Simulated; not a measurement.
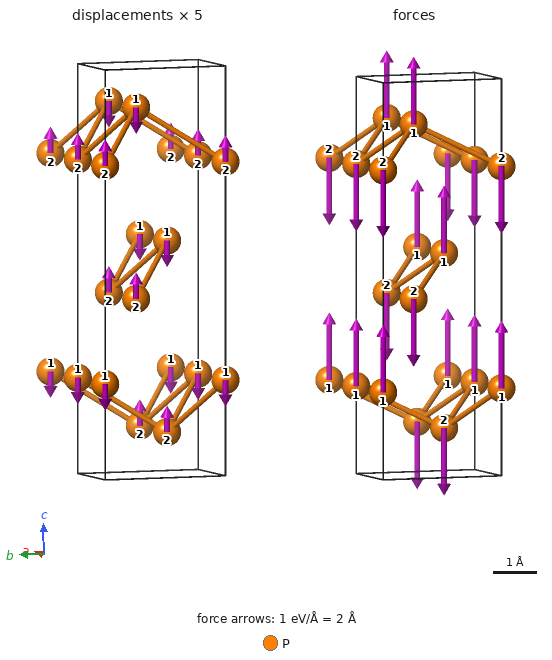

Left: a symmetric starting cell of P (made from another compound by putting P in place of Sb), with purple arrows for the displacements applied to it (without the part that the change of the cell carries along). Right: the displaced structure with the computed forces. Besides, the cell is strained by −3.1 % along c and −1.6 % across it (volume −6.3 %). Style: ball-and-stick. Shown: the conventional cell (3 times the calculation's cell), repeated 2 × 1 × 1 with one cell outlined, from a free direction. Lengths and directions refer to the drawn axes.

The calculation used an electronic-structure code, DFT PBE, scalar-relativistic, plane waves, PAW. Settings: plane-wave cutoff 420 eV; k-point mesh 15 × 15 × 15; occupations gaussian; smearing width 0.1 eV; no spin polarisation.

> How do the forces relate to the distortion?

Atoms are displaced by 0.13 Å relative to the cell: P1 0.13 Å along −c. No relaxation follows. The starting cell wasn't computed here and needn't be at equilibrium, so the pressure needn't be due to the change alone. The pressure is −4.5 GPa (not all of it need come from the change, since the unchanged cell can be under pressure at this level too). The principal stresses (compression positive) are 1.1 GPa along c and −7.3 GPa across it. The largest forces, 0.8 eV/Å, act on P1 and P2; on P1 it points along +c. The forces point straight back along the displacements (cosine −1.00). Near-neighbour distances before and after: P–P 2.502 → 2.333 Å. The space group stays R-3m (No. 166).

Timing: the PBE single point behind this (2 atoms in its input) took 32 s of wall time on one thread (processor not recorded). Command: `dft run input.yaml --threads 1 --pin off --max-ram 1331MiB --backend cpu --events-out ev --progress --plain --runs-dir out`. The program was a development build.
